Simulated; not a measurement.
The coordinates of a crystal:

```
N Ga
1.0
     3.21626    0.00000    0.00000
    -1.60813    2.78536    0.00000
     0.00000    0.00000   26.16077
N Ga
5 5
Direct
  0.00000 0.00000 0.28669
  0.33333 0.66667 0.38707
  0.66667 0.33333 0.48745
  0.00000 0.00000 0.58783
  0.33333 0.66667 0.68822
  0.33333 0.66667 0.31178
  0.66667 0.33333 0.41217
  0.00000 0.00000 0.51255
  0.33333 0.66667 0.61293
  0.66667 0.33333 0.71331
```

Question: Give a crystallographic description of this input.

Answer: The material is GaN. The cell has 10 atoms, namely 5 Ga, 5 N. Taking every contact within bonding distance, one finds Ga 3 to 4 (mean 3.8) and N 3 to 4 (mean 3.8). The contacts within bonding distance build GaN layers parallel to (001).

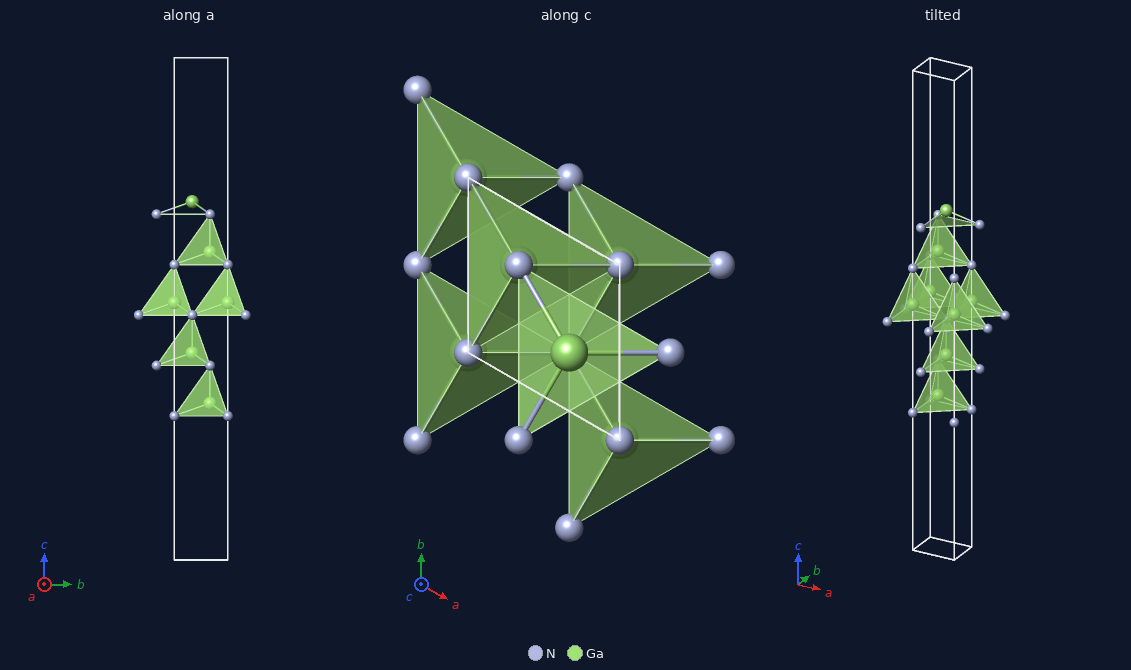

A polyhedral rendering, viewed along the a axis, along the c axis and slightly off an axis. The parallelepiped is the simulation cell. Some atoms of the next cells are drawn as well.

Origin of the cell: a structure based on an entry of the Materials Project, from which, or from its relaxed cell, a slab was cut. Earlier steps of the study, as a rule a relaxation of our own, may have changed the cell and positions, so they can lie some per cent off the listed ones. It was the input of a calculation with the program.

At this level of theory the run's own cell isn't at rest (forces up to 2.0 eV/Å), so its distances can differ from those at equilibrium, the more so the softer the solid.

Cost: the PBE single point behind this (10 atoms in its input) took 56 s (wall time) on one thread of Intel Xeon Platinum 8259CL (Skylake/Cascade Lake), with a peak memory of 0.64 GiB. Command: `dft run input.yaml --threads 1 --pin off --max-ram 2560MiB --backend cpu --events-out ev --progress --plain --runs-dir out`. The host was shared with other jobs. The program was a development build.
